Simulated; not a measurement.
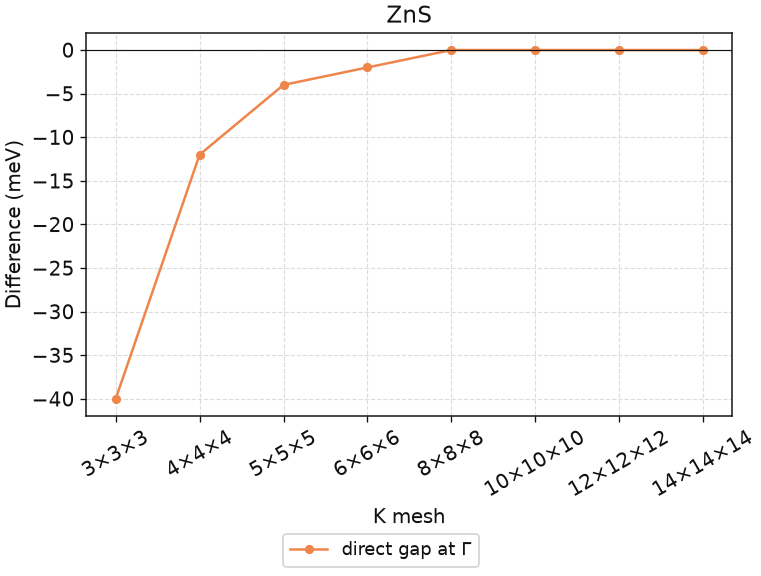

Gaps of ZnS, space group Cm (No. 8), 2 atoms in the primitive cell, atoms moved at random, drawn with an rms of 0.05 Å (a = 3.82 Å, b = 3.82 Å, c = 3.82 Å, α = 60.00°, β = 60.00°, γ = 60.00°) as the k mesh is raised, all else fixed. The plot shows differences from the last run. Method: PBEsol, built-in PAW, no spin polarisation, no spin-orbit coupling, 420 eV cutoff, Gaussian smearing of 0.05 eV.

> Which k mesh is enough for 10 meV?

The direct gap at Γ starts −40 meV from the last run and stays within 10 meV of it from 5×5×5 on.

| k mesh | direct gap at Γ (eV) |
| --- | --- |
| 3×3×3 | 1.892 |
| 4×4×4 | 1.920 |
| 5×5×5 | 1.928 |
| 6×6×6 | 1.930 |
| 8×8×8 | 1.932 |
| 10×10×10 | 1.932 |
| 12×12×12 | 1.932 |
| 14×14×14 | 1.932 |

The PAW data sets were made with another functional. LDA, GGA and most meta-GGA functionals understate gaps.

Run times: 8 timed runs behind this took 1.9 to 64 s of wall time each (median 11 s), on 2 threads of Intel Xeon at 2.5 GHz (Skylake/Cascade Lake). The hosts were shared with other jobs. The program was a development build.
